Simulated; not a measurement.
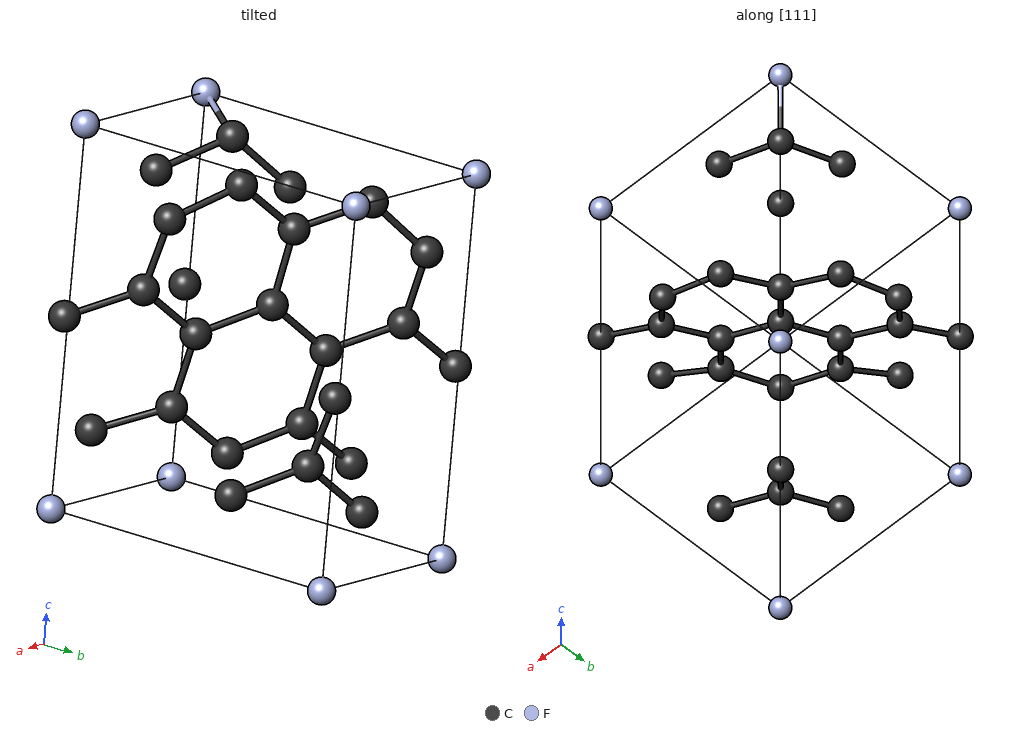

The figure gives a ball-and-stick picture of the atoms, viewed slightly off an axis and along [111]. The frame is the simulation cell; atoms at its boundary are shown with their periodic copies.

Describe the crystal.

The solid is C₁₈F. Symmetry: P1 (translations only). There are 19 atoms in the cell: 18 C, 1 F. F bonds to one C. The contacts within bonding distance build C18F layers parallel to (11-1).

Its origin is a structure listed in the Materials Project, repeated into a supercell with a point defect put in. The atoms were relaxed in a fixed cell with DFT PBE+D3(BJ), scalar-relativistic, plane waves, PAW.

Time and hardware: the PBE+D3(BJ) relaxation behind this (19 atoms in its input) took 1.8 min (wall time) on 4 threads of AMD EPYC 7R43 (Zen 3), with a peak memory of 0.6 GiB. The host was shared, and the program was a development build.
